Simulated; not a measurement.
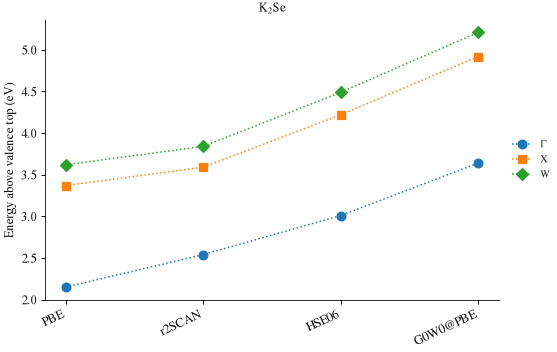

Lowest conduction level at each named k point, counted from the valence-band top at X, by several methods on one cell of antifluorite-type K$_{2}$Se, space group Fm-3m (No. 225), 3 atoms in the primitive cell, relaxed with r2SCAN; cubic a = 7.681 Å. All runs are without spin-orbit coupling and carry no moments.

| method | program | Γ (eV) | X (eV) | W (eV) |
| --- | --- | --- | --- | --- |
| PBE | unnamed code | 2.15 | 3.37 | 3.62 |
| r2SCAN | unnamed code | 2.54 | 3.59 | 3.84 |
| HSE06 | unnamed code | 3.01 | 4.22 | 4.49 |
| G0W0@PBE | unnamed code | 3.64 | 4.92 | 5.21 |

### What does G0W0@r2SCAN give? It was run as: r2SCAN, built-in PAW set, 4×4×4 k mesh, 500 eV cutoff, fixed occupations, G0W0 with empty bands 257, screening cutoff 100 eV and frequency treatment contour deformation.

It starts from r2SCAN, whose row gives 2.54 eV at Γ. G0W0@r2SCAN gives 3.82 eV at Γ, 5.02 eV at X and 5.32 eV at W, which is +1.28 eV from r2SCAN at Γ.

### Does G0W0@r2SCAN shift these levels rigidly from r2SCAN?

The shifts are +1.28 eV at Γ, +1.43 eV at X and +1.48 eV at W, and at points that aren't plotted +1.48 eV (L): over the named points that both runs hold, a spread of 0.20 eV on a mean of 1.42 eV, so one shift describes them only roughly.

### How do the methods rank at Γ?

From low to high: PBE 2.15, r2SCAN 2.54, HSE06 3.01, G0W0@PBE 3.64, G0W0@r2SCAN 3.82 eV.

Settings. PBE: built-in PAW set, 6×6×6 k mesh, 420 eV cutoff, Fermi-Dirac smearing of 0.02 eV. r2SCAN: built-in PAW set, 6×6×6 k mesh, 500 eV cutoff, fixed occupations. HSE06: built-in PAW set, 4×4×4 k mesh, 420 eV cutoff, fixed occupations. G0W0@PBE: PBE, built-in PAW set, 4×4×4 k mesh, 420 eV cutoff, fixed occupations, G0W0 with empty bands 338, screening cutoff 120 eV and frequency treatment contour deformation.

These are five of the 11 methods that were run on this cell. Spin-orbit coupling is left out, which matters for Se. r2SCAN, HSE06 and G0W0@r2SCAN: the PAW data sets were made with another functional. LDA, GGA and most meta-GGA functionals understate gaps. G0W0@PBE and G0W0@r2SCAN: the k mesh is thin for GW. HSE06: the k mesh is thin for exact exchange. The GW runs differ in bands or cutoffs. The GW values are at finite bands, cutoffs and mesh, short of the basis limit.

Time and hardware: 5 timed runs behind this (inputs of 3 atoms) took 0.89 s to 3 min of wall time each (median 27 s), on 2 to 4 threads of various AMD EPYC and Arm Neoverse processors, plus one NVIDIA H100 GPU for one of the runs. Among them: PBE single point, 0.89 s on 4 threads; r2SCAN single point, 2.3 s on 4 threads; HSE06 single point, 27 s on 4 threads. Launch command of the longest: `dft run input.yaml --threads 2 --pin off --max-ram 2211MiB --backend cpu --events-out ev --progress --plain --runs-dir out`. This isn't a like-for-like benchmark. The hosts were shared with other jobs. The program was a development build.
